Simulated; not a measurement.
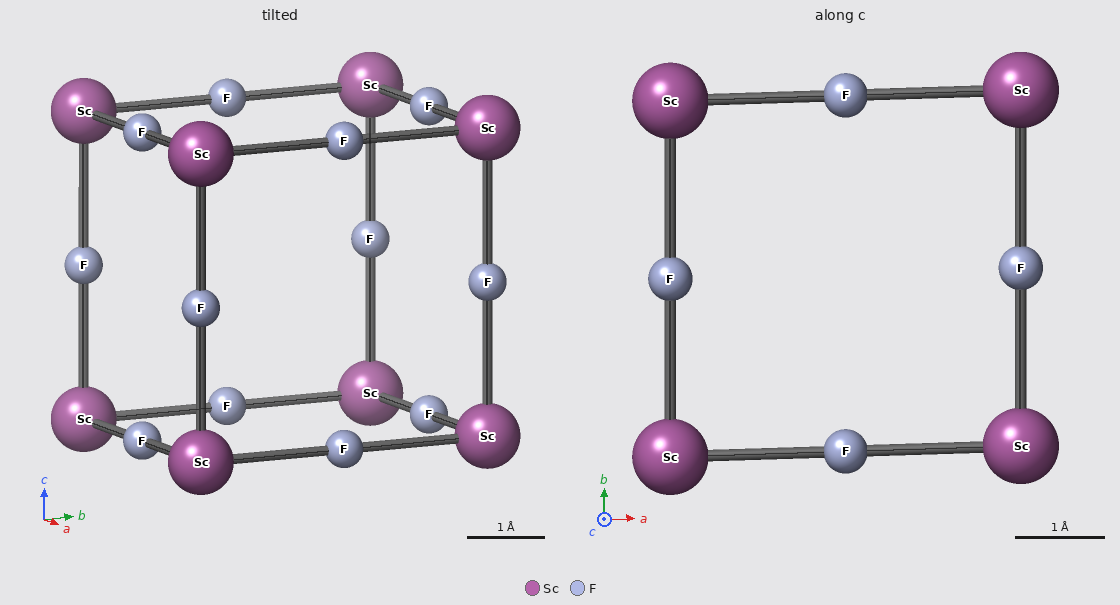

We look at a ball-and-stick model of the crystal slightly off an axis and along the c axis. Thin lines show the conventional unit cell, with boundary atoms drawn in all their periodic places.

ScF3, space group P-1 (No. 2), a = 3.968 Å, b = 4.031 Å, c = 4.092 Å, α = 88.25°, β = 89.99°, γ = 88.22°. Origin of the cell: a structure based on an entry of the Crystallography Open Database. The cell was then strained or its atoms displaced on purpose. A calculation with the program used it as input.

This one geometry was computed with an electronic-structure code (DFT, plane waves, PAW) at three levels of theory: r2SCAN, PBE and HSE06. It was relaxed with r2SCAN and then strained.

**Which level gives the highest pressure at this volume, and what does that say about its equilibrium volume?**

Highest: PBE (2.5 GPa), which points to the largest equilibrium volume. Lowest, with the smallest volume: r2SCAN (0.2 GPa) and HSE06 (0.5 GPa). Levels within 0.5 GPa of each other can't be told apart.

**How does the band gap change with the level of theory?**

PBE: a gap of 6.17 eV, indirect; r2SCAN: a gap of 6.87 eV, indirect; HSE06: a gap of 8.68 eV, indirect.

**Collect the results in a table.**

| level | cutoff (eV) | k-mesh of the run's cell | gap (eV) | pressure (GPa) |
| --- | --- | --- | --- | --- |
| r2SCAN | 500 | 6×6×6 | 6.87 | 0.2 |
| PBE | 420 | 6×6×6 | 6.17 | 2.5 |
| HSE06 | 420 | 4×4×4 | 8.68 | 0.5 |

Gaps are taken on the k-mesh, the band path or extra points of each run.

Wall-clock times with 4 atoms in the input: PBE single point, 2.5 s; r2SCAN single point, 6.5 s; HSE06 single point, 32 s. They ran on 4 threads of Arm Neoverse V1. Launch command: `dft run input.yaml --threads 4 --pin off --max-ram 4608MiB --backend cpu --events-out ev --progress --plain --runs-dir out`. This isn't a like-for-like benchmark. The hosts were shared, so the times are rough. The program was a development build.
